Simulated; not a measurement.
# CdF2 (Fm-3m): a series of runs

Runs on CdF2. Level: PBEsol. Tasks: single point, equation of state.

Everything below comes from runs of the program. Logs are shortened: lines on timing, memory, paths and dates and some standing lists are left out, and cuts for length are marked.

### 1 Starting point

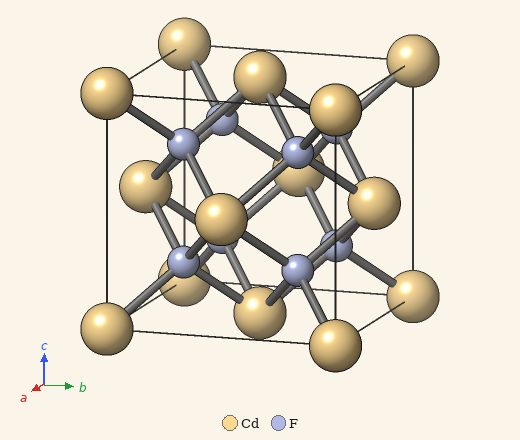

The structure, seen slightly off an axis (cadmium orange, fluorine light blue).

### 2 Single point, PBEsol, 12.25 Å³/atom (volume scaled by 0.94)

File input.yaml:

```yaml
crystal:
  lattice:
    - [0.0, 2.6390049769, 2.6390049769]
    - [2.6390049769, 0.0, 2.6390049769]
    - [2.6390049769, 2.6390049769, 0.0]
  atoms:
    - { symbol: Cd, position: [0.0, 0.0, 0.0] }
    - { symbol: F, position: [0.75, 0.75, 0.75] }
    - { symbol: F, position: [0.25, 0.25, 0.25] }
kpoints:
  mp_grid: { grid: [9, 9, 9] }
scf:
  occupations: { method: fermi_dirac, width: 0.05 }
hamiltonian:
  xc: pbesol
  pseudopotentials: { kind: all_electron, lapw: { basis_error: 0.002 } }
output:
  forces: true
  stress: true
  eigenvalues: true
```

Potentials or basis: all-electron LAPW, scalar-relativistic.

Launch:

```bash
dft run input.yaml --threads 2 --pin off --max-ram 6144MiB --backend cpu --events-out ev --progress --plain --runs-dir out
```

Output:

```text
Warning: RAYON_NUM_THREADS=2 ignored (pool sized by the plan → 2); use --threads N
LAPW: plane waves up to 8.967 Å⁻¹, error target 2.0e-3 eV per atom; small_component_spin mean_spin; F in spheres of 1.025 Å, 7 of its electrons in bands, Dirac shells []; Cd in spheres of 1.261 Å, 30 of its electrons in bands, Dirac shells [] (how accurate: hamiltonian.pseudopotentials.lapw.basis_error, Limitations)
Engine: dft, aarch64-unknown-linux-gnu
Pseudopotentials: kind: all_electron
Pseudopotential: Cd, LAPW, valence charge 30, lapw/all_electron/scalar/gaussian/Cd, Koelling and Harmon's equation, gaussian nucleus
Pseudopotential: F, LAPW, valence charge 7, lapw/all_electron/scalar/gaussian/F, Koelling and Harmon's equation, gaussian nucleus
Functional definition: PBEsol
  exchange = pbesol_x
  correlation = pbesol_c
Crystal: 3 atoms, lattice volume = 36.758 Å³
Basis set: ecut = 306.33307267636064 eV, 459 PW (Γ), exchange–correlation at level 2
Bands: 27, of which v1, the nominal top of the filled ones, is band 22 counted from 1 (21 counted from 0)
Symmetry: 48 space group operations
Space group: Fm-3m (ITA 225), of the structure as read, at distance tolerance 3.3e-5 Å
k-points: 35 of 729
Non-local potential: Cd, projectors of the file, none
Non-local potential: F, projectors of the file, none
Initial density: superposition of atomic densities (chi_scale 0.1, normalization cell, long waves kept (reshape's long-wave potential 0.00 eV rms))
Initial wavefunctions: plane waves of lowest kinetic energy (no species holds an atomic orbital)
Functional: x = pbesol(κ = 0.804, μ = 0.12345679012345678), c = pbesol(β = 0.046)
iter 1 solved again at ethr=4.22e-3 eV; its pass at ethr=1.00e-1 eV (dr2=1.86e0 eV) is discarded
SCF iter   1: F=—  HF=-157589.117000 eV  |F-HF|=—  |Δ(HF+E_count)|=         —  Δρ=6.45e-2  dr2=1.85e0  ethr=4.22e-3  ⟨swp⟩=2.0  Hψ=5906  notcnv=0
preconditioner: auto → none  [insulator: Δε(μ)=4.054 eV  Ē_g=18.475 eV  σ=0.050 eV  W_gap=1.00  n_scr=14 (ndim 8)  ℏωp=31.2 eV  f_vac=0.122  D(μ)=0.00/eV (n_scr^D=0)  ε∞_Penn≈3.9]
iter 2 solved again at ethr=3.80e-5 eV; its pass at ethr=4.22e-3 eV (dr2=1.67e-2 eV) is discarded
SCF iter   2: F=—  HF=-157587.987031 eV  |F-HF|=—  |Δ(HF+E_count)|=    1.13e0  Δρ=1.01e-2  dr2=1.67e-2  ethr=3.80e-5  ⟨swp⟩=2.0  Hψ=4831  notcnv=0
SCF iter   3: F=—  HF=-157587.689891 eV  |F-HF|=—  |Δ(HF+E_count)|=   2.97e-1  Δρ=1.12e-2  dr2=5.99e-2  ethr=3.79e-5  ⟨swp⟩=3.0  Hψ=3292  notcnv=0
SCF iter   4: F=—  HF=-157587.679975 eV  |F-HF|=—  |Δ(HF+E_count)|=   9.92e-3  Δρ=9.00e-4  dr2=2.65e-4  ethr=3.79e-5  ⟨swp⟩=2.0  Hψ=2870  notcnv=0
SCF iter   5: F=—  HF=-157587.678791 eV  |F-HF|=—  |Δ(HF+E_count)|=   1.18e-3  Δρ=3.29e-4  dr2=4.00e-5  ethr=6.03e-7  ⟨swp⟩=2.5  Hψ=2713  notcnv=0
SCF iter   6: F=—  HF=-157587.678775 eV  |F-HF|=—  |Δ(HF+E_count)|=   1.55e-5  Δρ=2.61e-4  dr2=3.10e-5  ethr=9.10e-8  ⟨swp⟩=3.0  Hψ=2935  notcnv=0
SCF iter   7: F=—  HF=-157587.678752 eV  |F-HF|=—  |Δ(HF+E_count)|=   2.29e-5  Δρ=6.39e-5  dr2=1.87e-6  ethr=7.05e-8  ⟨swp⟩=2.0  Hψ=2695  notcnv=0
SCF iter   8: F=-157587.678751 eV  HF=-157587.678751 eV  |F-HF|=3.72e-8  |Δ(HF+E_count)|=   7.13e-7  Δρ=8.21e-6  dr2=3.08e-8  ethr=4.24e-9  ⟨swp⟩=2.0  Hψ=2695  notcnv=0
SCF 1 converged in 8 iterations: F = -157587.678751 eV  dr2 = 3.08e-8
SCF converged after 8 iterations
Free energy (F): -157587.678751 eV
Harris-Foulkes:  -157587.678751 eV  (|F-HF|=3.72e-8)
Internal energy: -157587.678751 eV  (E = F + TS)
E sigma→0 (E₀):  -157587.678751 eV
Fermi energy:    9.646518 eV
--- Per-component energies (eV) ---
  E_band       = -4204.997365
  E_kinetic    = 164809.387715
  E_xc         = -4690.213483
  E_electrostatic = -317706.852984  (all electrons and nuclei)
  E_smearing   = -0.000000  (= −TS)
  E_closure    = 0.000000  (closes the sum)
  E_atoms      = -157576.103138  (free atoms, spherical and without spin; not in F)
  Σ components = -157587.678751   (vs F -157587.678751, Δ=0.00e0)
  Basis errors (estimates in eV, not in F): energy 8.1e-4 per atom: plane waves 7.6e-4 (4.3e-4 summed), levels above the bands 2.4e-145, relativity 2.5e-7, radial functions 5.1e-5, core shells 2.1e-7; eigenvalues (radial functions only) 1.5e-5; not estimated: angular momenta, meshes, grids; target (lapw.basis_error) 2.0e-3; muffin-tin radii F 1.025 Å, Cd 1.261 Å
--- Forces (eV/Å), atoms counted from 1 ---
  atom   1  Cd    -0.00000000     0.00000000    -0.00000000
  atom   2  F      0.00000000     0.00000000    -0.00000000
  atom   3  F      0.00000000     0.00000000     0.00000000
  max |Σ_I F_I| component: 1.85e-17 eV/Å
--- Stress (GPa, compression-positive) ---
        7.483894       0.000000      -0.000000
        0.000000       7.483894       0.000000
       -0.000000       0.000000       7.483894
  P = ⅓ Tr σ = 7.4839 GPa (74.839 kbar)
--- Band table (eV; the first three rows and the last of 35) ---
  k-point 0: bands = ["-377.5430", "-377.5430", "-377.5323", "-377.5323", "-377.5323", "-90.1751", "-51.3183", "-51.3183", "-51.3183", "-13.0994", "-11.7831", "2.1202", "2.1202", "2.1202", "3.6607", "3.6607", "6.8130", "6.8130", "6.8130", "7.5799", "7.5799", "7.5799", "11.1275", "20.7602", "20.7602", "20.7602", "25.9397"]
  k-point 1: bands = ["-377.5430", "-377.5430", "-377.5323", "-377.5323", "-377.5323", "-90.1751", "-51.3187", "-51.3183", "-51.3183", "-13.0522", "-11.8256", "2.1758", "2.1758", "2.2747", "3.6390", "3.6390", "6.4084", "6.7402", "6.7402", "7.4646", "7.5712", "7.5712", "11.6218", "20.1653", "20.9676", "20.9676", "26.8271"]
  k-point 2: bands = ["-377.5430", "-377.5430", "-377.5323", "-377.5323", "-377.5323", "-90.1750", "-51.3198", "-51.3185", "-51.3185", "-12.9213", "-11.9425", "2.3142", "2.3142", "2.7040", "3.6085", "3.6085", "5.6952", "6.5074", "6.5074", "6.9814", "7.5766", "7.5766", "12.7849", "19.1149", "21.5263", "21.5263", "27.1798"]
  k-point 34: bands = ["-377.5430", "-377.5430", "-377.5323", "-377.5323", "-377.5323", "-90.1749", "-51.3210", "-51.3206", "-51.3196", "-12.4251", "-12.3466", "2.7071", "3.1403", "3.2204", "3.4977", "3.5933", "4.3351", "5.2964", "6.0177", "6.5574", "7.2578", "7.9557", "16.3676", "18.8715", "20.3282", "20.3883", "24.4915"]
```

Run time: 6.7 s. Hardware: 2 threads of Arm Neoverse V1, shared host; peak memory 0.34 GiB.

What came out:

| Property | Result |
| --- | --- |
| Free energy | -157587.6788 eV |
| Pressure | 7.5 GPa |
| Band gap on the k mesh | 3.17 eV, indirect (least direct gap 3.55 eV) |

Caveat: an odd mesh through Γ misses points on the zone boundary, where band edges often lie.

### 3 Single point, PBEsol, 12.51 Å³/atom (volume scaled by 0.96)

Edit input.yaml of step 2 so:

```diff
@@ -2,5 +2,5 @@
   lattice:
-    - [0.0, 2.6390049769, 2.6390049769]
-    - [2.6390049769, 0.0, 2.6390049769]
-    - [2.6390049769, 2.6390049769, 0.0]
+    - [0.0, 2.6575901313, 2.6575901313]
+    - [2.6575901313, 0.0, 2.6575901313]
+    - [2.6575901313, 2.6575901313, 0.0]
   atoms:
```

Potentials or basis: all-electron LAPW, scalar-relativistic.

Launch:

```bash
dft run input.yaml --threads 2 --pin off --max-ram 6144MiB --backend cpu --events-out ev --progress --plain --runs-dir out
```

It took 6.6 s on 2 threads of Arm Neoverse V1, shared host; peak memory 0.33 GiB.

It converged, with:

* Free energy: -157587.7081 eV
* Pressure: 4.6 GPa
* Band gap on the k mesh: 3.10 eV, indirect (least direct gap 3.51 eV)

Caveat: an odd mesh through Γ misses points on the zone boundary, where band edges often lie.

### 4 Single point, PBEsol, 12.77 Å³/atom (volume scaled by 0.98)

Edit input.yaml of step 3 so:

```diff
@@ -2,5 +2,5 @@
   lattice:
-    - [0.0, 2.6575901313, 2.6575901313]
-    - [2.6575901313, 0.0, 2.6575901313]
-    - [2.6575901313, 2.6575901313, 0.0]
+    - [0.0, 2.6759189183, 2.6759189183]
+    - [2.6759189183, 0.0, 2.6759189183]
+    - [2.6759189183, 2.6759189183, 0.0]
   atoms:
```

Launch:

```bash
dft run input.yaml --threads 2 --pin off --max-ram 6144MiB --backend cpu --events-out ev --progress --plain --runs-dir out
```

It took 6.7 s on 2 threads of Arm Neoverse V1, shared host; peak memory 0.33 GiB.

It converged, with:

```
Free energy            : -157587.7242 eV
Pressure               : 2.0 GPa
Band gap on the k mesh : 3.03 eV, indirect (least direct gap 3.46 eV)
```

Caveat: an odd mesh through Γ misses points on the zone boundary, where band edges often lie.

### 5 Single point, PBEsol, 13.03 Å³/atom

Edit input.yaml of step 4 so:

```diff
@@ -2,5 +2,5 @@
   lattice:
-    - [0.0, 2.6759189183, 2.6759189183]
-    - [2.6759189183, 0.0, 2.6759189183]
-    - [2.6759189183, 2.6759189183, 0.0]
+    - [0.0, 2.694, 2.694]
+    - [2.694, 0.0, 2.694]
+    - [2.694, 2.694, 0.0]
   atoms:
```

Launch:

```bash
dft run input.yaml --threads 2 --pin off --max-ram 6144MiB --backend cpu --events-out ev --progress --plain --runs-dir out
```

It took 6.6 s on 2 threads of Arm Neoverse V1, shared host; peak memory 0.34 GiB.

It converged, with:

- Free energy: -157587.7284 eV
- Pressure: -0.2 GPa
- Band gap on the k mesh: 2.96 eV, indirect (least direct gap 3.42 eV)

Caveat: an odd mesh through Γ misses points on the zone boundary, where band edges often lie.

### 6 Single point, PBEsol, 13.30 Å³/atom (volume scaled by 1.02)

Edit input.yaml of step 5 so:

```diff
@@ -2,5 +2,5 @@
   lattice:
-    - [0.0, 2.694, 2.694]
-    - [2.694, 0.0, 2.694]
-    - [2.694, 2.694, 0.0]
+    - [0.0, 2.7118415796, 2.7118415796]
+    - [2.7118415796, 0.0, 2.7118415796]
+    - [2.7118415796, 2.7118415796, 0.0]
   atoms:
```

Potentials or basis: all-electron LAPW, scalar-relativistic.

Launch:

```bash
dft run input.yaml --threads 2 --pin off --max-ram 6144MiB --backend cpu --events-out ev --progress --plain --runs-dir out
```

It took 6.6 s on 2 threads of Arm Neoverse V1, shared host; peak memory 0.34 GiB.

It converged, with:

- Free energy: -157587.7222 eV
- Pressure: -2.3 GPa
- Band gap on the k mesh: 2.89 eV, indirect (least direct gap 3.38 eV)

Caveat: an odd mesh through Γ misses points on the zone boundary, where band edges often lie.

### 7 Single point, PBEsol, 13.56 Å³/atom (volume scaled by 1.04)

Edit input.yaml of step 6 so:

```diff
@@ -2,5 +2,5 @@
   lattice:
-    - [0.0, 2.7118415796, 2.7118415796]
-    - [2.7118415796, 0.0, 2.7118415796]
-    - [2.7118415796, 2.7118415796, 0.0]
+    - [0.0, 2.7294514339, 2.7294514339]
+    - [2.7294514339, 0.0, 2.7294514339]
+    - [2.7294514339, 2.7294514339, 0.0]
   atoms:
```

Launch:

```bash
dft run input.yaml --threads 2 --pin off --max-ram 6144MiB --backend cpu --events-out ev --progress --plain --runs-dir out
```

It took 5.7 s on 2 threads of Arm Neoverse V1, shared host; peak memory 0.32 GiB.

It converged, with:

| Property | Result |
| --- | --- |
| Free energy | -157587.7066 eV |
| Pressure | -4.1 GPa |
| Band gap on the k mesh | 2.82 eV, indirect (least direct gap 3.33 eV) |

Caveat: an odd mesh through Γ misses points on the zone boundary, where band edges often lie.

### 8 Single point, PBEsol, 13.82 Å³/atom (volume scaled by 1.06)

Edit input.yaml of step 7 so:

```diff
@@ -2,5 +2,5 @@
   lattice:
-    - [0.0, 2.7294514339, 2.7294514339]
-    - [2.7294514339, 0.0, 2.7294514339]
-    - [2.7294514339, 2.7294514339, 0.0]
+    - [0.0, 2.7468369436, 2.7468369436]
+    - [2.7468369436, 0.0, 2.7468369436]
+    - [2.7468369436, 2.7468369436, 0.0]
   atoms:
```

Launch:

```bash
dft run input.yaml --threads 2 --pin off --max-ram 6144MiB --backend cpu --events-out ev --progress --plain --runs-dir out
```

Run time: 5.7 s. Hardware: 2 threads of Arm Neoverse V1, shared host; peak memory 0.32 GiB.

Results (log left out):

| Item | Value |
| --- | --- |
| Free energy | -157587.6828 eV |
| Pressure | -5.7 GPa |
| Band gap on the k mesh | 2.76 eV, indirect (least direct gap 3.29 eV) |

Caveat: an odd mesh through Γ misses points on the zone boundary, where band edges often lie.

### 9 Equation of state, PBEsol

Potentials or basis: all-electron LAPW, scalar-relativistic.

This step only gathers the single runs of the series.

What came out:

```yaml
Equilibrium_volume: 13.01 Å³/atom
Bulk_modulus: 109 GPa
Pressure_derivative_of_the_bulk_modulus: 4.9
```

Energy against volume, from the lowest point:
```tsv
volume (Å³/atom)	energy (meV/atom)
12.253	16.56
12.513	6.78
12.774	1.42
13.035	0.00
13.295	2.08
13.556	7.27
13.817	15.22
```

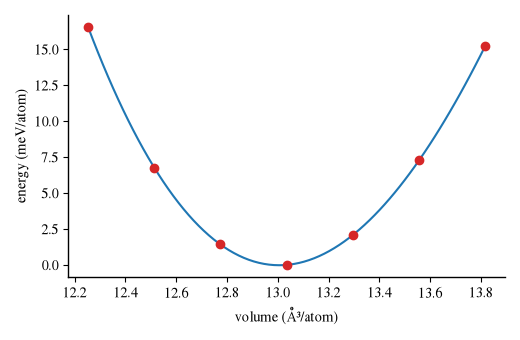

The points and the Birch-Murnaghan fit.
